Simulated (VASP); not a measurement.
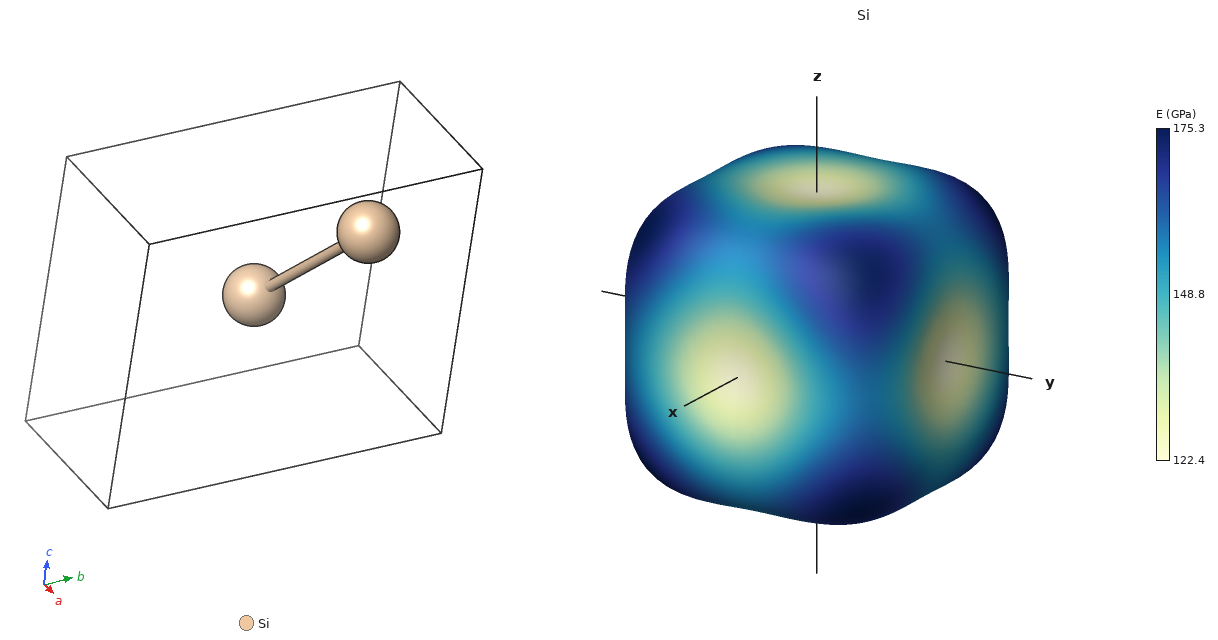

The picture above shows the Young's modulus as a surface whose radius and colour give its value in each direction for Si, space group Fd-3m (No. 227). The cell is drawn beside the plot.

The given structure:
```
CELL_PARAMETERS angstrom
0.00000 2.73430 2.73430
2.73430 0.00000 2.73430
2.73430 2.73430 0.00000
ATOMIC_POSITIONS crystal
Si 0.75000 0.75000 0.75000
Si 0.50000 0.50000 0.50000
```

Computed with VASP 6.6.1: plane-wave DFT, no spin polarisation; elastic constants in Voigt order on the axes of the given cell. Level: PBE.

| setting | value |
| --- | --- |
| k mesh | 10×10×10 |
| occupations | Gaussian |
| smearing width | 0.03 eV |
| potentials | VASP PAW PBE potentials, recommended |
| wave cutoff | 600 eV |
| read at | relaxed atoms |

The cell shown is the relaxed one, at which the result was read.

Question: Between which limits does E lie over all directions?

Answer: Over all directions E runs from 122 to 175 GPa, a ratio of 1.43.

Question: What is E along the Cartesian axes and along their diagonal?

Answer: E is 122 GPa along x, y and z alike, and 175 GPa along the body diagonal x + y + z.

Cost: the PBE elastic-constant run behind this (2 atoms in its input) took 7.2 min on one MPI rank of Intel Xeon Platinum 8259CL (Skylake/Cascade Lake). The command was `mpirun -np 1 vasp_std > vasp.out`. The host was shared with other jobs.
